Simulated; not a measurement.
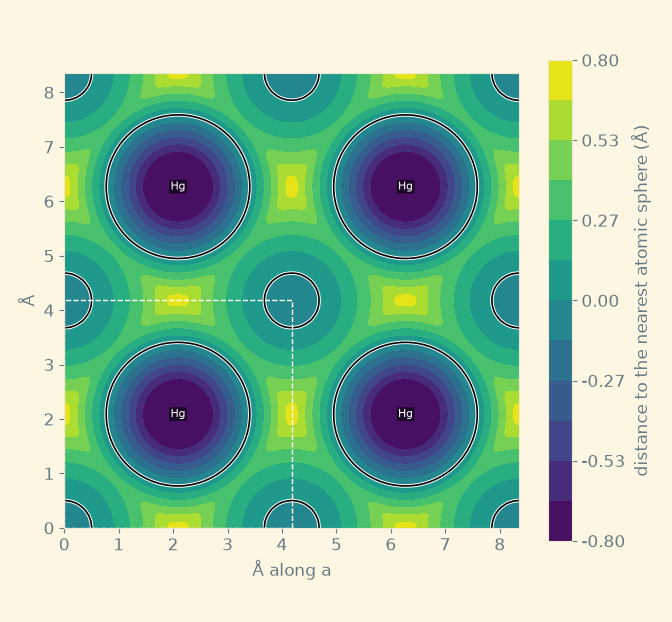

Map of the distance to the nearest atomic sphere in BaHg (Pm-3m, No. 221), computed on the section z = 0.500 (parallel to a and b; the dashed line is one cell). The black line marks the spheres' surfaces; positive values are empty space; unlabelled circles belong to atoms above or below the section.

Atoms are hard spheres with covalent radii (Cordero): Ba 2.15 Å, Hg 1.32 Å.

Source of the atomic positions: the input geometry of an electronic-structure calculation (not necessarily at equilibrium).

```cif
data_structure
_symmetry_space_group_name_H-M 'Pm-3m'
_symmetry_Int_Tables_number 221
_cell_length_a 4.1788
_cell_length_b 4.1788
_cell_length_c 4.1788
_cell_angle_alpha 90.000
_cell_angle_beta 90.000
_cell_angle_gamma 90.000
_cell_volume 72.97
loop_
_atom_site_label
_atom_site_type_symbol
_atom_site_symmetry_multiplicity
_atom_site_Wyckoff_symbol
_atom_site_fract_x
_atom_site_fract_y
_atom_site_fract_z
_atom_site_occupancy
Ba1 Ba 1 a 0.00000 0.00000 0.00000 1
Hg1 Hg 1 b 0.50000 0.50000 0.50000 1
```

Where is the largest hole in this section, and how large is it?

Answer. At 0.000, 0.500, 0.500 (fractional), where the distance reaches 0.77 Å; it is enclosed by 4 Ba + 2 Hg in an octahedral arrangement. It is the largest hole of the crystal.

How much of the crystal lies outside the spheres?

Answer. About 30 % of the cell's volume, and 64 % of this section's area.

What can pass through?

Answer. The largest sphere that fits anywhere has a diameter of 1.54 Å; the largest that can travel through the crystal, about 0.6 Å.

The PBEsol single point behind this (2 atoms in its input) needed 5.7 s (wall time) on one thread (processor not recorded). Command: `dft run input.yaml --threads 1 --pin off --max-ram 1228MiB --backend cpu --events-out ev --progress --plain --runs-dir out`. The program was a development build.
